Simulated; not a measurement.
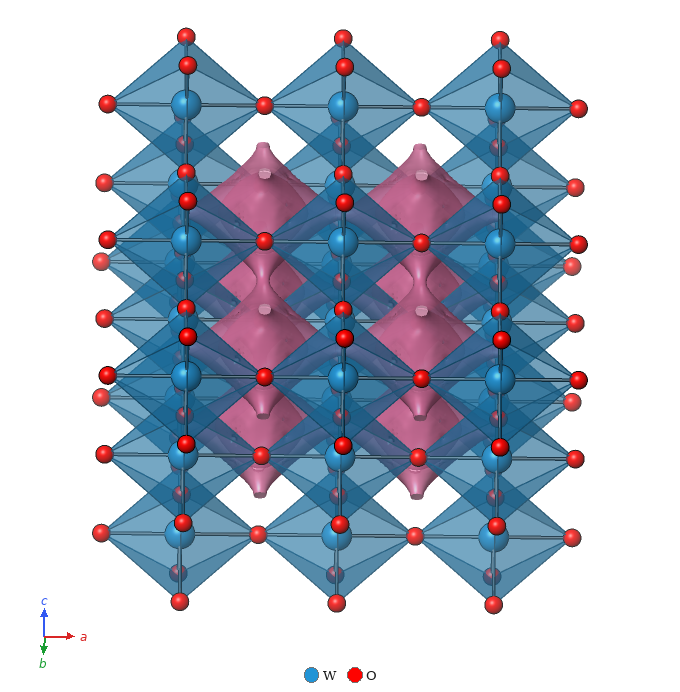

Bond-valence mismatch map for Mg2+ in WO3 in space group Pm-3m: the pink surface encloses the points where |V − 2| < 0.4 v.u. (2×2×2 cells, view from a free direction). Pale faces close the region where the drawn box cuts it.

At each point the valence sum V of a Mg2+ ion is computed from the anions within 5 Å (s = exp((R0 − d)/b), R0 fitted to published crystal structures with b = 0.37 Å; R0: Mg2+–O 1.677 Å). Points too close to the other cations are excluded (2.2 Å from W). Mg2+ is a guest here, not part of the formula. This is an empirical screen for pathways, not an energy calculation.

Origin of the cell: the input geometry of an electronic-structure calculation (not necessarily at equilibrium).

```
W O
1.0
     3.80620    0.00000    0.00000
     0.00000    3.80620    0.00000
     0.00000    0.00000    3.80620
W O
1 3
Direct
  0.00000 0.00000 0.00000
  0.00000 0.00000 0.50000
  0.00000 0.50000 0.00000
  0.50000 0.00000 0.00000
```

### How are the low-mismatch regions connected?

The regions form a three-dimensional network.

### At which mismatch do paths open?

From a mismatch of about 0.30 v.u. the regions form a three-dimensional network. These are grid estimates, good to about 0.1 v.u.

Timing: the PBE single point behind this (4 atoms in its input) took 2.5 s of wall time on one thread (processor not recorded). Launch command: `dft run input.yaml --threads 1 --pin off --max-ram 1228MiB --backend cpu --events-out ev --progress --plain --runs-dir out`. The program was a development build.
